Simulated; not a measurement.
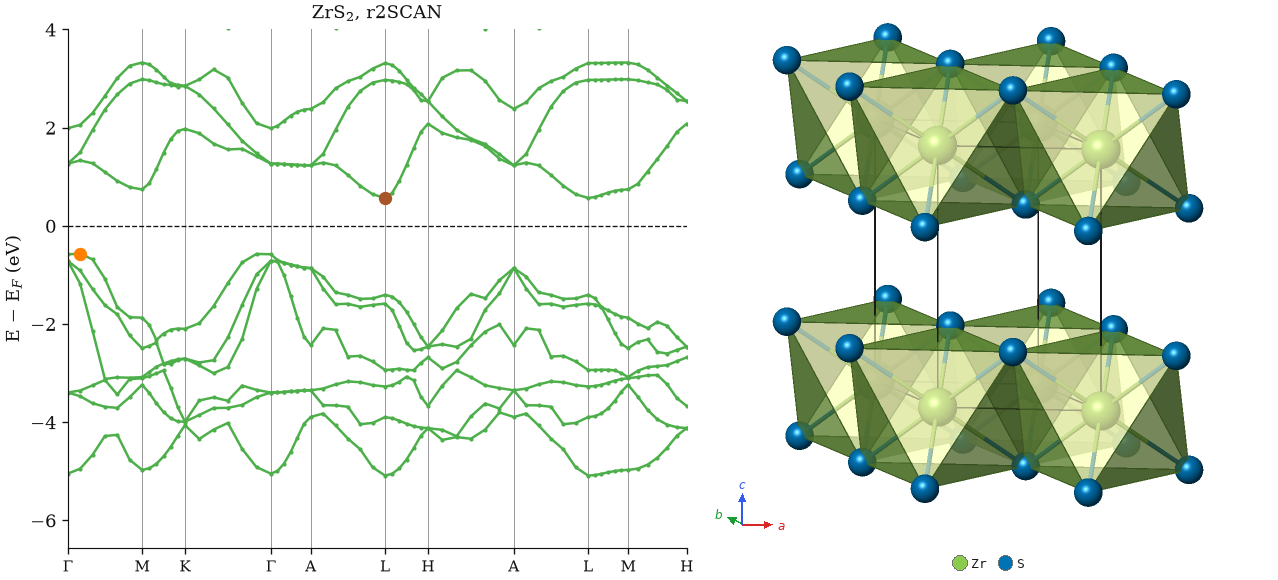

Band structure of ZrS2, space group P-3m1 (No. 164), 3 atoms in the cell, beside the structure. Computed with an electronic-structure code: DFT with r2SCAN, PAW plane waves, no spin polarisation, 8×8×5 k mesh, 500 eV cutoff, Fermi-Dirac smearing of 0.031 eV. Energies are counted from the Fermi level. The path runs straight from each named point to the next. The path has few k points, so lines between them are rough.

The material is gapped. The gap along this path is 1.14 eV and indirect, from the valence-band top between Γ and M to the conduction-band bottom at L; the smallest direct gap is 1.85 eV, at Γ. The top valence band spans 1.9 eV and the lowest conduction band 1.5 eV. The direct gaps are 2.09 eV at A, 2.61 eV at M and 4.07 eV at K.

The atoms aren't at rest in this cell (largest force 0.5 eV/Å), so the relaxed material can differ.

Run time: the run behind this (3 atoms in its input) took 32 s of wall time on one thread (processor not recorded). The program was a development build.
